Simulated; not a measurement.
# Run report: Mo₂N, single-point calculation (part 2 of 2)

Continued. System: Mo₂N (slab, 21 atoms in the cell). Method: DFT PBE, scalar-relativistic, plane waves, PAW, no spin polarisation; cutoff 420 eV, 8×8×1 k-mesh, Gaussian smearing of 0.1 eV. The structure derives from an entry of the Crystallography Open Database. It belongs to a series of runs on one base structure; here: (0 0 1) slab cut from the bulk.

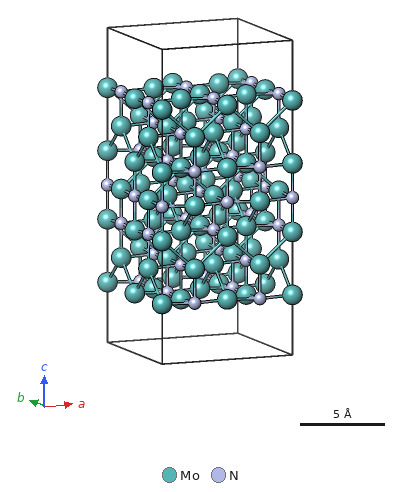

The input geometry (ball-and-stick view of the 2 × 2 repeat of the cell, with the vacuum cut short, seen slightly off an axis). An atom can appear more than once, as a periodic image.

**Output, continued**
```
  k-point 1: bands = ["-52.9755", "-52.9395", "-52.9082", "-52.8831", "-52.8528", "-52.8377", "-52.8164", "-52.8142", "-52.8085", "-52.8052", "-52.7452", "-52.7421", "-52.4997", "-52.4994", "-27.4798", "-27.4740", "-27.4569", "-27.4207", "-27.3949", "-27.3708", "-27.3159", "-27.2957", "-27.2896", "-27.2287", "-27.1993", "-27.1990", "-27.1469", "-27.1283", "-27.0794", "-27.0687", "-27.0214", "-27.0140", "-27.0104", "-26.9862", "-26.9584", "-26.9338", "-26.8646", "-26.8632", "-26.8426", "-26.8388", "-26.7910", "-26.7698", "-26.7530", "-26.7238", "-26.6906", "-26.6815", "-26.5508", "-26.5131", "-26.5084", "-26.4787", "-26.4770", "-26.4607", "-26.3995", "-26.3921", "-26.3343", "-26.3298", "-8.5741", "-8.4617", "-8.3188", "-8.1999", "-8.1070", "-7.3108", "-7.3069", "1.8008", "1.8707", "1.9908", "2.0776", "2.3074", "2.7387", "2.7731", "2.8509", "2.8519", "2.8920", "3.0377", "3.1339", "3.3554", "3.4027", "3.4628", "3.6405", "3.6792", "3.7403", "3.9242", "4.0901", "4.1145", "4.3207", "4.3806", "4.3897", "4.4670", "4.4721", "4.7198", "4.7677", "4.9792", "5.0130", "5.2123", "5.2511", "5.3389", "5.7725", "5.8564", "5.8834", "6.4712", "6.6504", "6.6597", "6.8303", "7.0228", "7.0487", "7.3580", "7.4217", "7.4745", "7.6803", "8.0933", "8.1360", "8.1482", "8.3744", "8.4752", "8.5475", "8.7176", "8.8601", "8.8780", "8.9823", "9.0555", "9.3161", "9.3388", "9.4232", "9.4471", "9.6008", "9.7648", "9.9612", "10.0825", "10.1433", "10.2110", "10.3212", "10.3491", "10.5403", "10.8135", "10.8366", "10.8414", "10.9830", "11.0067", "11.0663"]
  k-point 2: bands = ["-52.9573", "-52.9258", "-52.9004", "-52.8792", "-52.8551", "-52.8404", "-52.8311", "-52.8217", "-52.8110", "-52.8067", "-52.7496", "-52.7460", "-52.5018", "-52.5010", "-27.4677", "-27.4461", "-27.4331", "-27.4216", "-27.3736", "-27.3619", "-27.3446", "-27.3045", "-27.2767", "-27.2765", "-27.2111", "-27.1870", "-27.1620", "-27.1300", "-27.1050", "-27.0709", "-27.0481", "-27.0238", "-27.0010", "-26.9615", "-26.9459", "-26.9233", "-26.8885", "-26.8746", "-26.8474", "-26.8211", "-26.7958", "-26.7639", "-26.7417", "-26.7258", "-26.6724", "-26.6321", "-26.5830", "-26.5286", "-26.5252", "-26.4934", "-26.4736", "-26.4597", "-26.4132", "-26.4092", "-26.3561", "-26.3415", "-8.3137", "-8.2177", "-8.0921", "-7.9810", "-7.8981", "-7.0860", "-7.0711", "1.4107", "1.5293", "1.6262", "1.7894", "1.8542", "2.1350", "2.3368", "2.4082", "2.4606", "2.5592", "2.6248", "2.6760", "2.7550", "3.1627", "3.2575", "3.3969", "3.4509", "3.5569", "3.7299", "3.9289", "4.1322", "4.3292", "4.5773", "4.6090", "4.6387", "4.6641", "4.8217", "4.9499", "5.1928", "5.2008", "5.4835", "5.5445", "5.6789", "5.8963", "5.9177", "6.4216", "6.4988", "6.5947", "6.6218", "6.9961", "7.1991", "7.2104", "7.2549", "7.4866", "7.5422", "7.8438", "7.8694", "8.0323", "8.2384", "8.4170", "8.5174", "8.5360", "8.6910", "8.6918", "8.8996", "9.0766", "9.0953", "9.2589", "9.2787", "9.3425", "9.3942", "9.6419", "9.8759", "9.9267", "9.9881", "10.0414", "10.0677", "10.1836", "10.3441", "10.4292", "10.5469", "10.5874", "10.7262", "10.7693", "10.7932", "10.8622"]
  k-point 24: bands = ["-52.8730", "-52.8730", "-52.8644", "-52.8644", "-52.8611", "-52.8603", "-52.8467", "-52.8467", "-52.8433", "-52.8430", "-52.7664", "-52.7664", "-52.5073", "-52.5073", "-27.6925", "-27.6855", "-27.6782", "-27.6782", "-27.6765", "-27.4020", "-27.4020", "-27.2952", "-27.2603", "-27.2237", "-27.2237", "-27.1570", "-27.1553", "-27.0777", "-27.0777", "-27.0750", "-26.9552", "-26.9539", "-26.9443", "-26.9443", "-26.9291", "-26.9050", "-26.8953", "-26.8953", "-26.8521", "-26.7972", "-26.6611", "-26.6611", "-26.6279", "-26.6092", "-26.6092", "-26.5517", "-26.5517", "-26.4992", "-26.4940", "-26.4940", "-26.4688", "-26.4682", "-26.4379", "-26.4335", "-26.2986", "-26.2986", "-7.0267", "-7.0253", "-7.0208", "-7.0208", "-7.0037", "-5.9964", "-5.9964", "0.1393", "0.1441", "0.1441", "0.2413", "0.3569", "0.5230", "0.5230", "0.6721", "0.7115", "0.7115", "1.2023", "1.2151", "1.5248", "1.5295", "1.8014", "1.8014", "1.8017", "2.0257", "2.0520", "2.9116", "2.9116", "5.5907", "5.5907", "5.6114", "5.6376", "5.9208", "5.9313", "5.9313", "5.9851", "6.0785", "6.0785", "6.2367", "6.3423", "6.7877", "6.8387", "6.8387", "6.9120", "7.0199", "7.1041", "7.1330", "7.2001", "7.2001", "7.3018", "7.3018", "7.4001", "7.5825", "7.6915", "8.6275", "8.6275", "9.0227", "9.0227", "9.1146", "9.1464", "9.3696", "9.3696", "9.5009", "9.5141", "9.6228", "9.9182", "9.9182", "9.9520", "9.9599", "10.0342", "10.1940", "10.1940", "10.2552", "10.3417", "10.3507", "10.3535", "10.3535", "10.6292", "10.6292", "10.7512", "10.9364", "11.2554", "11.2554"]
```

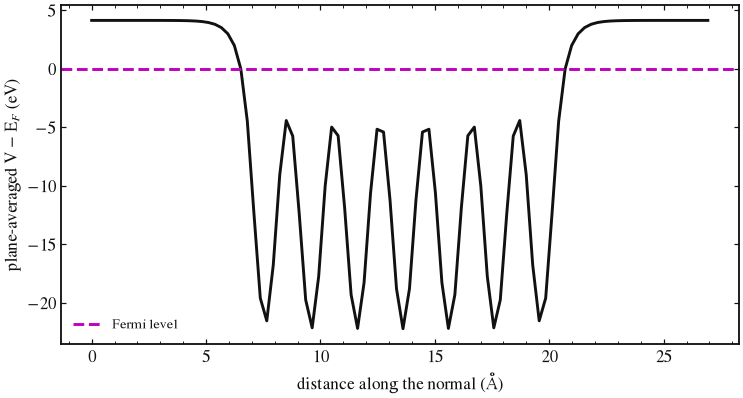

Plane average of the electrostatic potential energy of an electron across the cell, from the Fermi level. The vacuum level lies 4.14 eV above the Fermi level.

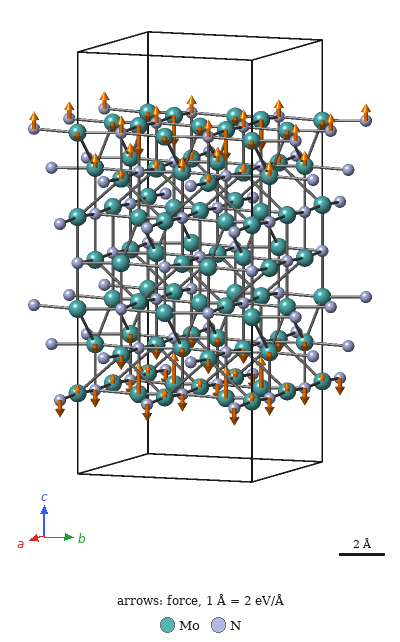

Forces on the atoms as orange arrows (ball-and-stick view of the 2 × 2 repeat of the cell, with the vacuum cut short, seen slightly off an axis; bonded neighbours outside the cell are drawn too); the smallest are left out. The largest act on Mo1, Mo21 (2.89 eV/Å); N2, N20 (1.60 eV/Å); Mo4, Mo18 (1.39 eV/Å). Atoms are counted from 1 in the order of the input and aren't labelled in the picture. The geometry is not a stationary point of this energy.

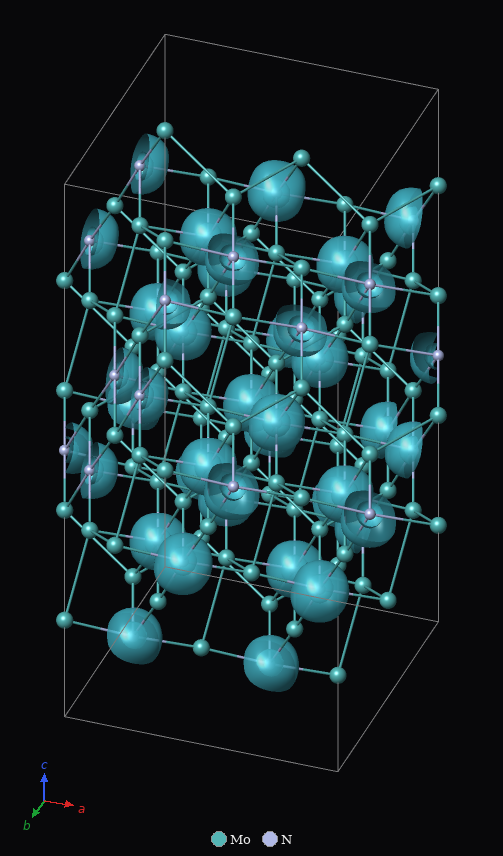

Isosurface of the electron localisation function at 0.65 (cyan), seen at an oblique angle. Only the valence region is drawn (cores and ρ < 0.01 e/Å³ removed). Sticks mark near contacts. Along the contacts the grid gives the following. Mo–N (2.09 Å): the ELF peaks at about 0.80 in the valence shell of N, 0.6 Å from its nucleus, and drops to about 0.20 between the two atoms; a polar contact without a shared pair, in a metal. Mo–Mo (2.81 Å): the ELF is about 0.35 at the midpoint (no localised pair between them). The plotted fields are those of the smooth pseudo-waves, so they aren't physical inside the PAW spheres.

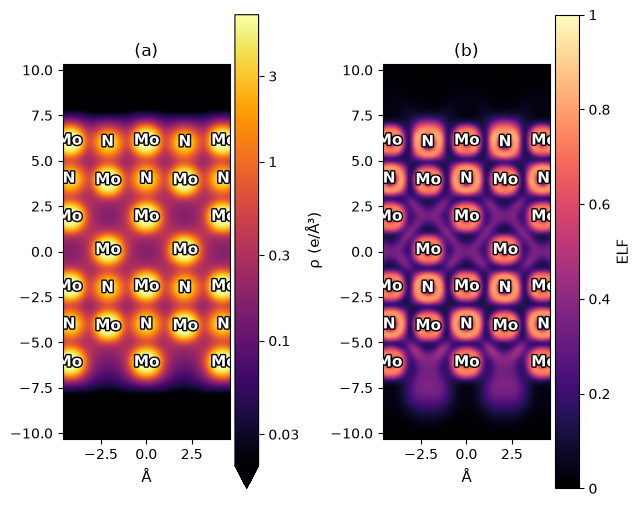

(a) valence charge density (pseudo); (b) electron localisation function on the (010) plane of the calculation cell, a cut from vacuum to vacuum. Atoms in the plane: Mo and N. Mo–N (2.09 Å): the density is about 0.71 e/Å³ at the midpoint; the ELF peaks at about 0.80 in the valence shell of N, 0.6 Å from its nucleus, and drops to about 0.20 between the two atoms; a polar contact without a shared pair, in a metal. Mo–Mo (2.81 Å): ρ at the midpoint is about 0.35 e/Å³; the ELF is about 0.35 at the midpoint (no localised pair between them). The density dies away to nearly zero in the vacuum. The strong features right at Mo lie inside the PAW spheres (semicore, d or f shells) and say nothing about bonding.

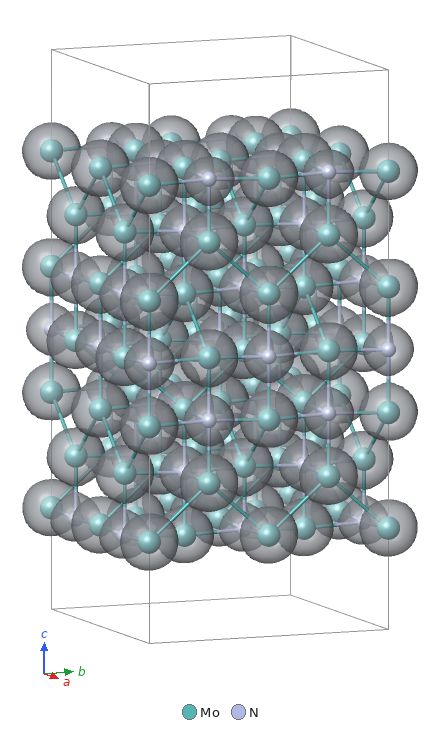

Isosurface of the valence charge density (pseudo) at 0.8 e/Å³ (grey), seen slightly off an axis. Sticks mark near contacts. At this value the density breaks into separate islands; it holds about 70 % of the electrons treated as valence (semicore included). It is pinched off along the Mo–N (2.09 Å) and Mo–Mo (2.81 Å) contacts. On the grid the lowest density along these lines, outside the cores, is 0.69 e/Å³ (Mo–N, 2.09 Å) and 0.36 e/Å³ (Mo–Mo, 2.81 Å).

The run was set up as follows.

**Input**
```yaml
crystal:
  lattice:
    - [4.2534411082, 0.0, 0.0]
    - [0.0, 4.2534411082, 0.0]
    - [0.0, 0.0, 27.2156441886]
  atoms:
    - { symbol: Mo, position: [0.5, 0.5, 0.275576795] }
    - { symbol: "N", position: [0.5, 0.0, 0.2787281984] }
    - { symbol: Mo, position: [0.0, 0.0, 0.2818796017] }
    - { symbol: Mo, position: [0.0, 0.5, 0.3493340622] }
    - { symbol: "N", position: [0.5, 0.5, 0.3524854656] }
    - { symbol: Mo, position: [0.5, 0.0, 0.3556368689] }
    - { symbol: Mo, position: [0.0, 0.0, 0.4230913294] }
    - { symbol: "N", position: [0.0, 0.5, 0.4262427328] }
    - { symbol: Mo, position: [0.5, 0.5, 0.4293941361] }
    - { symbol: Mo, position: [0.5, 0.0, 0.4968485967] }
    - { symbol: "N", position: [0.0, 0.0, 0.5] }
    - { symbol: Mo, position: [0.0, 0.5, 0.5031514033] }
    - { symbol: Mo, position: [0.5, 0.5, 0.5706058639] }
    - { symbol: "N", position: [0.5, 0.0, 0.5737572672] }
    - { symbol: Mo, position: [0.0, 0.0, 0.5769086706] }
    - { symbol: Mo, position: [0.0, 0.5, 0.6443631311] }
    - { symbol: "N", position: [0.5, 0.5, 0.6475145344] }
    - { symbol: Mo, position: [0.5, 0.0, 0.6506659378] }
    - { symbol: Mo, position: [0.0, 0.0, 0.7181203983] }
    - { symbol: "N", position: [0.0, 0.5, 0.7212718016] }
    - { symbol: Mo, position: [0.5, 0.5, 0.724423205] }
basis:
  ecutwfc: 420
kpoints:
  mp_grid: { grid: [8, 8, 1] }
hamiltonian:
  xc: pbe
scf:
  occupations: { method: gaussian, width: 0.1 }
output:
  forces: true
  stress: true
  eigenvalues: true
  write_density: true
  write_potential: true
  elf: true
  volumetric_format: npy
efield:
  axis: 3
  dipole_correction: true
  ramp_width: 0.04
```

Command:
```bash
dft run input.yaml --threads 2 --pin off --max-ram 5120MiB --backend cpu --events-out ev --progress --plain --runs-dir out
```

**Key numbers**

| quantity | value |
| --- | --- |
| outcome | converged |
| electrons treated | 231 |
| free energy | −72072.9591 eV |
| work function, top face | 4.14 eV |
| work function, bottom face | 4.14 eV |
| Fermi energy | 8.738 eV |
| gap on the k-point mesh | none (metallic) |
| work function (upper face) | 4.14 eV |
| largest force (length of the vector) | 2.889 eV/Å |
| hardware | 2 threads of Arm Neoverse V2, 24 GiB of memory available, shared host |
| wall time | 2.6 min (CPU time 5.1 min) |
| peak memory | 1.7 GiB |

The program warns: the exchange-correlation potential is rough where the density is thin. The cell holds an odd number of electrons but the run has no spin polarisation.
